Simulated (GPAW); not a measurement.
System: TaAs (space group I4_1md).

Computed with GPAW 26.7.0: PAW DFT in plane waves, on a grid or in atomic orbitals, no spin polarisation; energies at scaled volumes of the given cell, shape and fractions fixed, counted from the fit's minimum, third-order Birch-Murnaghan fit. All runs: no spin polarisation.

```tsv
setting	value
occupations	Fermi–Dirac
smearing width	0.05 eV
wave cutoff	600 eV
```

Settings that differ: PBEsol: k mesh 11×11×11, potentials PAW-data-sets-made-by gpaw-setup-for-the-functional; r2SCAN: k mesh 7×7×7, potentials GPAW-PAW-data-sets-(gpaw-data-1.2.1); PBE: k mesh 7×7×7, potentials GPAW-PAW-data-sets-(gpaw-data-1.2.1).

What does the calculation give for the energy against volume, with one curve for each functional? The cases: PBEsol; r2SCAN; PBE.

The fitted equilibrium volumes, smallest first, are PBEsol 17.099, r2SCAN 17.427, PBE 17.661 Å³/atom. The fitted bulk moduli, smallest first, are PBE 177.6, r2SCAN 188.1, PBEsol 192.9 GPa.

PBEsol:
| volume (Å³/atom) | energy (meV/atom) |
| --- | --- |
| 16.35 | 21.28 |
| 16.70 | 5.85 |
| 17.05 | 0.09 |
| 17.40 | 3.01 |
| 17.74 | 13.70 |
| 18.09 | 31.34 |
| 18.44 | 55.21 |

r2SCAN:
| volume (Å³/atom) | energy (meV/atom) |
| --- | --- |
| 16.35 | 43.44 |
| 16.70 | 19.13 |
| 17.05 | 5.01 |
| 17.40 | 0.04 |
| 17.74 | 3.28 |
| 18.09 | 13.97 |
| 18.44 | 31.33 |

PBE:
| volume (Å³/atom) | energy (meV/atom) |
| --- | --- |
| 16.35 | 61.76 |
| 16.70 | 32.05 |
| 17.05 | 12.57 |
| 17.40 | 2.27 |
| 17.74 | 0.21 |
| 18.09 | 5.58 |
| 18.44 | 17.61 |

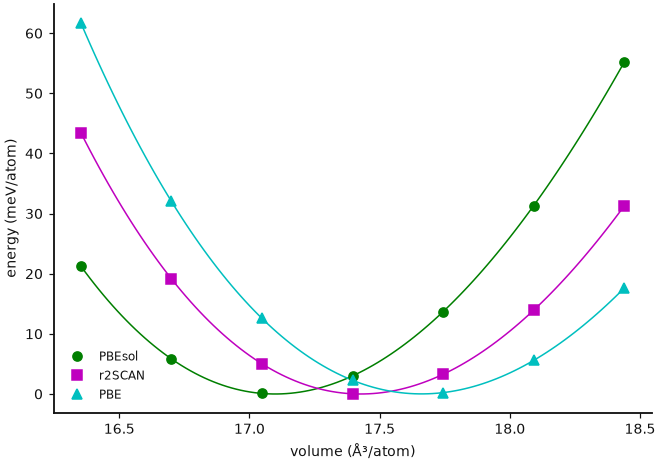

Note: the atomic fractions, and in a volume scan the shape, are frozen while scaling, which makes layered, chain and framework solids too stiff.

Wall-clock times with 4 atoms in the input: PBE equation of state, 14 min on 4 MPI ranks of Intel Xeon at 2.5 GHz (Skylake/Cascade Lake); PBEsol equation of state, 23 min on 4 MPI ranks of Arm Neoverse V1; r2SCAN equation of state, 27 min on 4 MPI ranks of Arm Neoverse V1. This isn't a like-for-like benchmark. The hosts were shared, so the times are rough.
